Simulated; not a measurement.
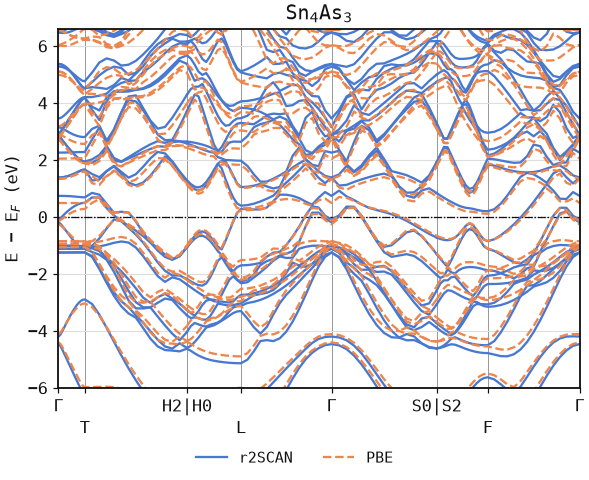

Band structures of Sn₄As₃, space group R-3m, 7 atoms in the cell, by two methods on the same cell. Each is counted from its own Fermi level.

Question: How do the methods compare?

Answer: Both give a metal. The 7 bands that come within 1 eV of the Fermi level differ by 0.11 eV on average and by 0.25 eV at most (at Γ).

Settings. r2SCAN: DFT r2SCAN, scalar-relativistic, plane waves, PAW, no spin polarisation, 12×12×12 k mesh, 500 eV cutoff. PBE: DFT PBE, scalar-relativistic, plane waves, PAW, no spin polarisation, 12×12×12 k mesh, 420 eV cutoff.

Timing: of two timed runs behind this, the shorter took 6.4 min of wall time and the longer 12 min, on one thread of Intel Xeon Platinum 8259CL (Skylake/Cascade Lake). Shared hosts; development build.
